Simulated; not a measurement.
```
Zr B
1.0
     4.90410    0.00000    0.00000
     0.00000    4.90410    0.00000
     0.00000    0.00000    4.90410
Zr B
4 4
Direct
  0.00000 0.50000 0.50000
  0.50000 0.00000 0.50000
  0.50000 0.50000 0.00000
  0.00000 0.00000 0.00000
  0.50000 0.50000 0.50000
  0.00000 0.00000 0.50000
  0.00000 0.50000 0.00000
  0.50000 0.00000 0.00000
```

Space group Fm-3m; computed without spin polarisation.

Computed with an electronic-structure code, DFT PBE, scalar-relativistic, plane waves, PAW.

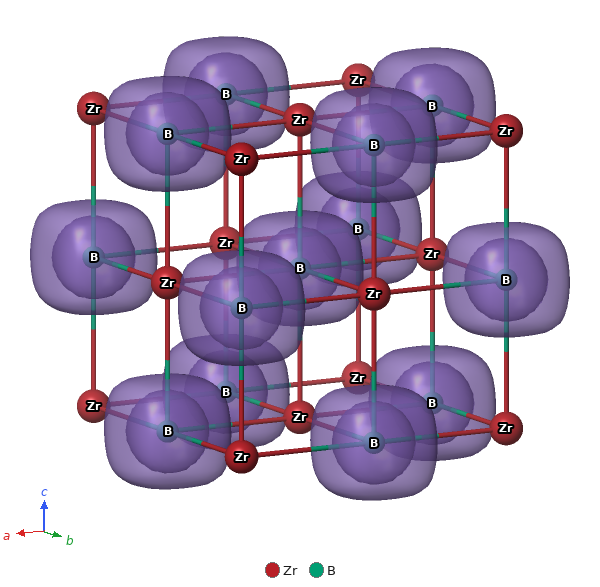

ZrB. Isosurface of the electron localisation function at 0.7 (purple), seen at an oblique angle. Core shells and regions of very low density are left out. Sticks mark near contacts.

> Where are the electrons localised?

At this value the surface marks out four regions wrapped around B (the valence shell of each), counted in one cell of 8 atoms. Regions shared between cells count once.

Values along the shortest contacts:
Zr–B (2.45 Å): the ELF peaks at about 0.75 in the valence shell of B, 0.8 Å from its nucleus, and is about 0.25 at the midpoint.

> Does the calculation give a band gap?

It has no gap at the Fermi level at this level of theory.

Timing: a run of the PBE cell relaxation behind this (2 atoms in its input) took 6 s on 2 threads of Intel Xeon Platinum 8488C (Sapphire Rapids), with a peak memory of 0.38 GiB. The command was `dft run input.yaml --threads 2 --pin off --max-ram 5120MiB --backend cpu --events-out ev --progress --plain --runs-dir out`. The host was shared, and the program was a development build.
